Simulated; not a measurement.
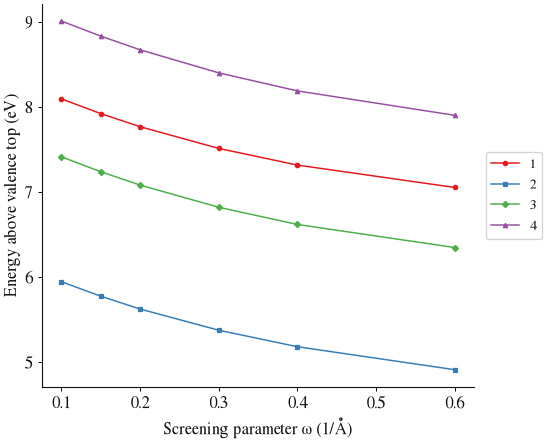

Lowest conduction level at each named k point, counted from the valence-band top at Γ. The curves are numbered.

System: rocksalt KBr, space group Fm-3m (No. 225), 2 atoms in the primitive cell; cubic a = 6.600 Å. The screening parameter of a hybrid of HSE form with 25 % short-range exact exchange is varied; a larger ω cuts the exact exchange off at shorter range. Level of theory: PAW data sets made for the crystal, no spin polarisation, no spin-orbit coupling, 4×4×4 k mesh.

Question: Which curve belongs to which k point: L, W, X and Γ?

Answer: 1 is L; 2 is Γ; 3 is X; 4 is W. Γ falls by 1.04 eV, X falls by 1.07 eV, L falls by 1.04 eV and W falls by 1.11 eV.

Question: Which of these conduction levels is lowest, and does that change?

Answer: The lowest is the one at Γ, over the whole range, so among these points the gap stays direct.

Spin-orbit coupling is left out, which matters for Br. The k mesh is thin for exact exchange.

Time and hardware: 6 timed runs behind this (inputs of 2 atoms) needed 16 to 17 s of wall time each (median 16 s), on one thread of Arm Neoverse V2. The hosts were shared, and the program was a development build.
